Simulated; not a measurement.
## Two runs on Al₃Cu

System: Al₃Cu (4 atoms in the cell).
Method of the first run: DFT r2SCAN, scalar-relativistic, plane waves, PAW, no spin polarisation.

The structure derives from a Materials Project entry. Text and figures count atoms from 1; the logs count them from 0 in places.

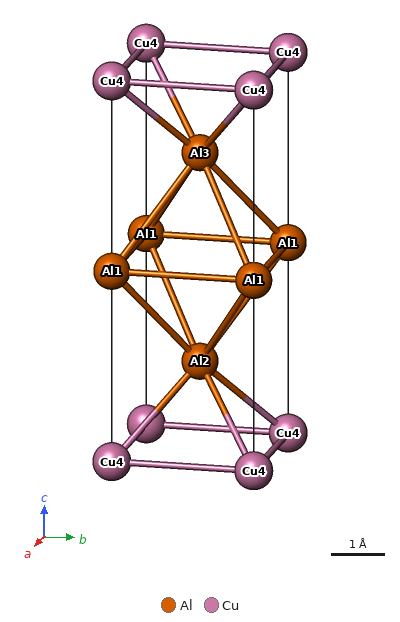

The structure as given in the input (ball-and-stick view of the cell of the calculation, seen slightly off an axis; atoms are numbered from 1 in the order of the input). An atom can appear more than once, as a periodic image. Near neighbours in the periodic cell (some may lie outside the picture): Al has 12 Al at 2.78 to 2.85 Å; Al has 8 Al at 2.78 to 2.85 Å and 4 Cu at 2.60 Å; Cu has 8 Al at 2.60 Å and 4 Cu at 2.78 Å.

**Input, the first run**
```yaml
crystal:
  lattice:
    - [2.7784054294, 0.0, 0.0]
    - [0.0, 2.7784054294, 0.0]
    - [0.0, 0.0, 7.51340341]
  atoms:
    - { symbol: Al, position: [0.0, 0.0, 0.5] }
    - { symbol: Al, position: [0.5, 0.5, 0.22611551] }
    - { symbol: Al, position: [0.5, 0.5, 0.77388449] }
    - { symbol: Cu, position: [0.0, 0.0, 0.0] }
basis:
  ecutwfc: 500
kpoints:
  mp_grid: { grid: [16, 16, 6] }
hamiltonian:
  xc: r2scan
scf:
  occupations: { method: gaussian, width: 0.1 }
output:
  forces: true
  stress: true
  eigenvalues: true
  populations: true
  write_density: true
  write_potential: true
  elf: true
  volumetric_format: npy
```

Launched with:
```bash
dft run input.yaml --threads 1 --pin off --max-ram 2560MiB --backend cpu --events-out ev --progress --plain --runs-dir out
```

Hardware: 1 thread of Intel Xeon @ 2.50GHz (Skylake/Cascade Lake), 189 GiB of memory available, shared host.

**Output, shortened to warnings, some set-up lines, iterations and results (the first run)**
```
Basis set: ecut = 500 eV, 1459 PW (Γ), exchange–correlation on 96×96×240 points (64 copies of the dense FFT grid, shifted against one another)
Symmetry: 16 space group operations
k-points: 180 of 1536
Initial density: superposition of atomic densities (neutral atoms: chi_scale 0, normalization atom), corrected by the library's trained network
[...]
SCF iter   1: F=—  HF=-8252.839378 eV  |F-HF|=—  |Δ(HF+E_count)|=         —  Δρ=2.23e-2  dr2=2.91e-1  dr2_τ=1.61e-2  ethr=1.77e-3  ⟨swp⟩=6.1  Hψ=17521  notcnv=0
SCF iter   2: F=—  HF=-8252.863195 eV  |F-HF|=—  |Δ(HF+E_count)|=   2.38e-2  Δρ=1.84e-2  dr2=1.04e-1  dr2_τ=1.08e-3  ethr=1.04e-3  ⟨swp⟩=2.0  Hψ=6745  notcnv=0  defer=50
SCF iter   3: F=—  HF=-8252.833349 eV  |F-HF|=—  |Δ(HF+E_count)|=   2.98e-2  Δρ=5.16e-3  dr2=3.30e-2  dr2_τ=4.67e-5  ethr=3.73e-4  ⟨swp⟩=2.0  Hψ=5325  notcnv=0  defer=50
SCF iter   4: F=—  HF=-8252.828962 eV  |F-HF|=—  |Δ(HF+E_count)|=   4.39e-3  Δρ=1.49e-3  dr2=1.41e-3  dr2_τ=1.07e-5  ethr=1.18e-4  ⟨swp⟩=1.0  Hψ=4671  notcnv=0  defer=50
SCF iter   5: F=—  HF=-8252.829140 eV  |F-HF|=—  |Δ(HF+E_count)|=   1.78e-4  Δρ=7.48e-4  dr2=8.31e-4  dr2_τ=2.08e-6  ethr=5.05e-6  ⟨swp⟩=2.1  Hψ=4311  notcnv=0  defer=50
SCF iter   6: F=—  HF=-8252.829024 eV  |F-HF|=—  |Δ(HF+E_count)|=   1.15e-4  Δρ=2.84e-4  dr2=5.48e-5  dr2_τ=1.21e-7  ethr=2.97e-6  ⟨swp⟩=1.3  Hψ=3309  notcnv=0  defer=50
SCF iter   7: F=—  HF=-8252.829024 eV  |F-HF|=—  |Δ(HF+E_count)|=   7.91e-7  Δρ=4.67e-5  dr2=1.39e-6  dr2_τ=9.20e-9  ethr=1.96e-7  ⟨swp⟩=1.7  Hψ=3682  notcnv=0  defer=50
SCF iter   8: F=—  HF=-8252.829023 eV  |F-HF|=—  |Δ(HF+E_count)|=   1.29e-7  Δρ=2.28e-5  dr2=2.56e-7  dr2_τ=8.91e-10  ethr=4.95e-9  ⟨swp⟩=2.2  Hψ=4759  notcnv=0  defer=50
SCF iter   9: F=-8252.829023 eV  HF=-8252.829023 eV  |F-HF|=1.93e-9  |Δ(HF+E_count)|=   9.20e-9  Δρ=3.85e-6  dr2=7.25e-9  dr2_τ=2.12e-11  ethr=3.57e-10  ⟨swp⟩=8.2  Hψ=18010  …
SCF 1 converged in 9 iterations: F = -8252.829023 eV  dr2 = 7.25e-9
SCF converged after 9 iterations
Free energy (F): -8252.829023 eV
Harris-Foulkes:  -8252.829023 eV  (|F-HF|=1.93e-9)
Internal energy: -8252.820473 eV  (E = F + TS)
E sigma→0 (E₀):  -8252.824748 eV
Entropy (-TS):   -0.008551 eV (-2.138 meV/atom)
Fermi energy:    10.405534 eV
--- Per-component energies (eV) ---
  E_band       = -473.235195
  E_kinetic    = 371.184220
  E_local      = -7472.385993  (includes V_loc(G=0)·N_el)
  E_nonlocal   = 420.554463
  E_hartree    = 3455.609810
  E_xc         = -195.598913
  E_vxc        = -221.003070  (∫ρ·V_xc dr)
  E_paw        = -3094.550893  (= ΣΔE_a)
  E_vpaw       = -495.919561  (= ΣTr[D̂ρ^β])
  E_aug_tail   = 0.000145  (compensation charges beyond the density's cutoff)
  E_vtau       = 13.108032  (kinetic-family band-sum trace: ∫τ·v_τ [+ j·A + Jᵃ·Aᵃ] dr)
  E_ewald      = -1737.151879
  E_core_change = -0.481432  (= ΣΔE_core)
  E_smearing   = -0.008551  (= −TS)
  E_closure    = 0.000000  (closes the sum)
  Σ components = -8252.829023   (vs F -8252.829023, Δ=0.00e0)
--- Forces (eV/Å), atoms counted from 1 ---
  atom   1  Al    -0.00000000     0.00000000     0.00000000
  atom   2  Al    -0.00000000     0.00000000    -0.15441942
  atom   3  Al    -0.00000000     0.00000000     0.15441942
  atom   4  Cu     0.00000000    -0.00000000     0.00000000
  max |Σ_I F_I| component: 2.17e-19 eV/Å
--- Stress (GPa, compression-positive) ---
        0.074145       0.000000       0.000000
        0.000000       0.074145       0.000000
        0.000000       0.000000       1.329117
  P = ⅓ Tr σ = 0.4925 GPa (4.925 kbar)
--- Löwdin populations: 4 sites ---
  site symbol       q [e]
     0     Al      2.9362
     1     Al      3.2378
     2     Al      3.2378
     3     Cu     18.3409
  spilling = 0.008834 (of n_electrons = 28.000000)
```

For the second run the input was changed thus:
```diff
-  mp_grid: { grid: [16, 16, 6] }
+  mp_grid: { grid: [6, 6, 4] }
-  populations: true
-  write_density: true
-  write_potential: true
-  elf: true
-  volumetric_format: npy
```

How does the second run compare with the first run?

The free energy of the second run is 14.0 meV per atom lower, which measures how much it depends on this numerical setting. The largest force goes from 0.154 to 0.129 eV/Å. The number of SCF iterations is the same. The irreducible k-points go from 180 to 30. On the same kind of shared host the second run took about 0.18 times as long.

**Output, shortened to warnings, some set-up lines, iterations and results (the second run)**
```
Basis set: ecut = 500 eV, 1459 PW (Γ), exchange–correlation on 96×96×240 points (64 copies of the dense FFT grid, shifted against one another)
Symmetry: 16 space group operations
k-points: 30 of 144
Initial density: superposition of atomic densities (neutral atoms: chi_scale 0, normalization atom), corrected by the library's trained network
[...]
SCF iter   1: F=—  HF=-8252.892852 eV  |F-HF|=—  |Δ(HF+E_count)|=         —  Δρ=2.18e-2  dr2=2.58e-1  dr2_τ=1.60e-2  ethr=1.77e-3  ⟨swp⟩=6.0  Hψ=2894  notcnv=0
SCF iter   2: F=—  HF=-8252.917263 eV  |F-HF|=—  |Δ(HF+E_count)|=   2.44e-2  Δρ=1.79e-2  dr2=9.93e-2  dr2_τ=1.04e-3  ethr=9.20e-4  ⟨swp⟩=2.1  Hψ=1132  notcnv=0  defer=11
SCF iter   3: F=—  HF=-8252.888304 eV  |F-HF|=—  |Δ(HF+E_count)|=   2.90e-2  Δρ=2.80e-3  dr2=1.91e-2  dr2_τ=7.99e-5  ethr=3.55e-4  ⟨swp⟩=2.0  Hψ=868  notcnv=0  defer=11
SCF iter   4: F=—  HF=-8252.885882 eV  |F-HF|=—  |Δ(HF+E_count)|=   2.42e-3  Δρ=2.56e-3  dr2=6.20e-3  dr2_τ=3.53e-5  ethr=6.81e-5  ⟨swp⟩=1.7  Hψ=684  notcnv=0  defer=11
SCF iter   5: F=—  HF=-8252.885075 eV  |F-HF|=—  |Δ(HF+E_count)|=   8.07e-4  Δρ=6.64e-4  dr2=3.80e-4  dr2_τ=4.62e-6  ethr=2.21e-5  ⟨swp⟩=1.1  Hψ=707  notcnv=0  defer=11
SCF iter   6: F=—  HF=-8252.885086 eV  |F-HF|=—  |Δ(HF+E_count)|=   1.13e-5  Δρ=3.30e-4  dr2=9.01e-5  dr2_τ=8.94e-7  ethr=1.36e-6  ⟨swp⟩=2.3  Hψ=775  notcnv=0  defer=11
SCF iter   7: F=—  HF=-8252.885077 eV  |F-HF|=—  |Δ(HF+E_count)|=   9.34e-6  Δρ=7.77e-5  dr2=5.22e-6  dr2_τ=3.89e-8  ethr=3.22e-7  ⟨swp⟩=2.1  Hψ=785  notcnv=0  defer=11
SCF iter   8: F=—  HF=-8252.885076 eV  |F-HF|=—  |Δ(HF+E_count)|=   4.60e-7  Δρ=2.17e-5  dr2=3.93e-7  dr2_τ=9.66e-10  ethr=1.86e-8  ⟨swp⟩=2.0  Hψ=780  notcnv=0  defer=11
SCF iter   9: F=-8252.885076 eV  HF=-8252.885076 eV  |F-HF|=2.35e-9  |Δ(HF+E_count)|=   2.44e-8  Δρ=3.56e-6  dr2=4.44e-9  dr2_τ=1.37e-11  ethr=3.57e-10  ⟨swp⟩=5.8  Hψ=2231  …
SCF 1 converged in 9 iterations: F = -8252.885076 eV  dr2 = 4.44e-9
SCF converged after 9 iterations
Free energy (F): -8252.885076 eV
Harris-Foulkes:  -8252.885076 eV  (|F-HF|=2.35e-9)
Internal energy: -8252.875715 eV  (E = F + TS)
E sigma→0 (E₀):  -8252.880395 eV
Entropy (-TS):   -0.009361 eV (-2.340 meV/atom)
Fermi energy:    10.310303 eV
--- Per-component energies (eV) ---
  E_band       = -473.614434
  E_kinetic    = 371.091737
  E_local      = -7472.162630  (includes V_loc(G=0)·N_el)
  E_nonlocal   = 420.704793
  E_hartree    = 3455.332065
  E_xc         = -195.594452
  E_vxc        = -220.982709  (∫ρ·V_xc dr)
  E_paw        = -3094.614062  (= ΣΔE_a)
  E_vpaw       = -496.023349  (= ΣTr[D̂ρ^β])
  E_aug_tail   = 0.000145  (compensation charges beyond the density's cutoff)
  E_vtau       = 13.100770  (kinetic-family band-sum trace: ∫τ·v_τ [+ j·A + Jᵃ·Aᵃ] dr)
  E_ewald      = -1737.151879
  E_core_change = -0.481432  (= ΣΔE_core)
  E_smearing   = -0.009361  (= −TS)
  E_closure    = -0.000000  (closes the sum)
  Σ components = -8252.885076   (vs F -8252.885076, Δ=0.00e0)
--- Forces (eV/Å), atoms counted from 1 ---
  atom   1  Al    -0.00000000     0.00000000     0.00000000
  atom   2  Al     0.00000000     0.00000000    -0.12853664
  atom   3  Al     0.00000000     0.00000000     0.12853664
  atom   4  Cu     0.00000000    -0.00000000     0.00000000
  max |Σ_I F_I| component: 1.79e-31 eV/Å
--- Stress (GPa, compression-positive) ---
        0.088376       0.000000       0.000000
        0.000000       0.088376       0.000000
        0.000000       0.000000       1.632575
  P = ⅓ Tr σ = 0.6031 GPa (6.031 kbar)
```

**The two runs side by side**

| quantity | the first run | the second run |
| --- | --- | --- |
| outcome | converged | converged |
| free energy per atom (eV) | −2063.2073 | −2063.2213 |
| energy per atom, smearing taken to zero (eV) | −2063.2062 | −2063.2201 |
| gap on the mesh (eV) | 0.00 | 0.00 |
| pressure (GPa) | 0.49 | 0.60 |
| largest force (eV/Å) | 0.154 | 0.129 |
| SCF iterations | 9 | 9 |
| irreducible k-points | 180 | 30 |
| plane waves at Γ | 1459 | 1459 |
| wall time (shared host) | 68 s | 12 s |
